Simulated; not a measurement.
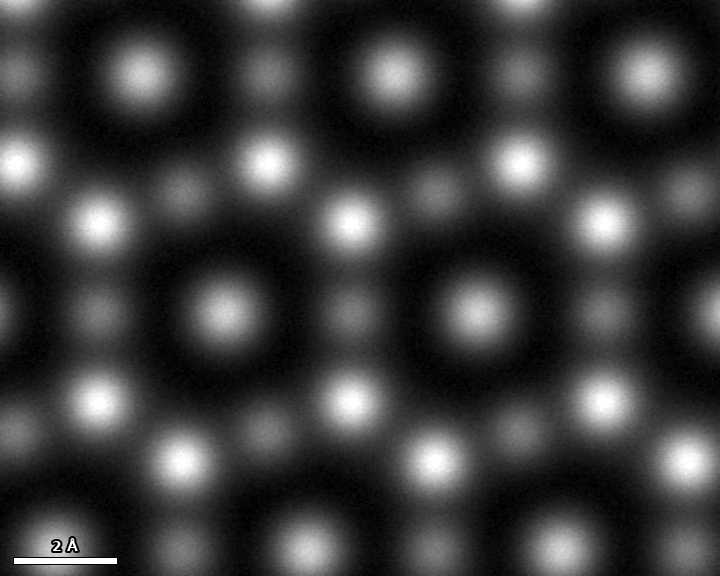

iDPC-like image of NdS2 (Fd-3m, No. 227). Simulated as the projected potential of neutral atoms (B = 0.8 Å²) blurred by a 0.66 Å probe, the thin-sample limit of integrated differential phase contrast. The display is stretched by a gamma of 0.8; percentages refer to the linear signal. Shot noise and a slight drift were added. Atomic positions: the geometry given to an electronic-structure calculation, possibly off equilibrium.

```
CELL_PARAMETERS angstrom
8.02400 0.00000 0.00000
0.00000 8.02400 0.00000
0.00000 0.00000 8.02400
ATOMIC_POSITIONS crystal
S 0.12500 0.62500 0.12500
S 0.12500 0.87500 0.37500
S 0.37500 0.87500 0.12500
S 0.37500 0.62500 0.37500
Nd 0.50000 0.00000 0.50000
Nd 0.25000 0.25000 0.25000
S 0.12500 0.12500 0.62500
S 0.12500 0.37500 0.87500
S 0.37500 0.37500 0.62500
S 0.37500 0.12500 0.87500
Nd 0.50000 0.50000 0.00000
Nd 0.25000 0.75000 0.75000
S 0.62500 0.62500 0.62500
S 0.62500 0.87500 0.87500
S 0.87500 0.87500 0.62500
S 0.87500 0.62500 0.87500
Nd 0.00000 0.00000 0.00000
Nd 0.75000 0.25000 0.75000
S 0.62500 0.12500 0.12500
S 0.62500 0.37500 0.37500
S 0.87500 0.37500 0.12500
S 0.87500 0.12500 0.37500
Nd 0.00000 0.50000 0.50000
Nd 0.75000 0.75000 0.25000
```

Q: Which beam direction gives this image, [110], [001], [221] or [211]? (Directions equivalent by symmetry count as one.)

A: [110]. The projected cells are 4.91 × 4.91 Å, 109° for [110]; 2.84 × 2.84 Å, 90° for [001]; 0.95 × 2.84 Å, 90° for [221]; 2.84 × 4.63 Å, 90° for [211], and the image repeats as the [110] one does.

Timing: the calculation behind this (6 atoms in its input) needed 17 s on 2 threads of Arm Neoverse V1. Command: `dft run input.yaml --threads 2 --pin off --max-ram 5120MiB --backend cpu --events-out ev --progress --plain --runs-dir out`. The host was shared, so the time is rough. The program was a development build.
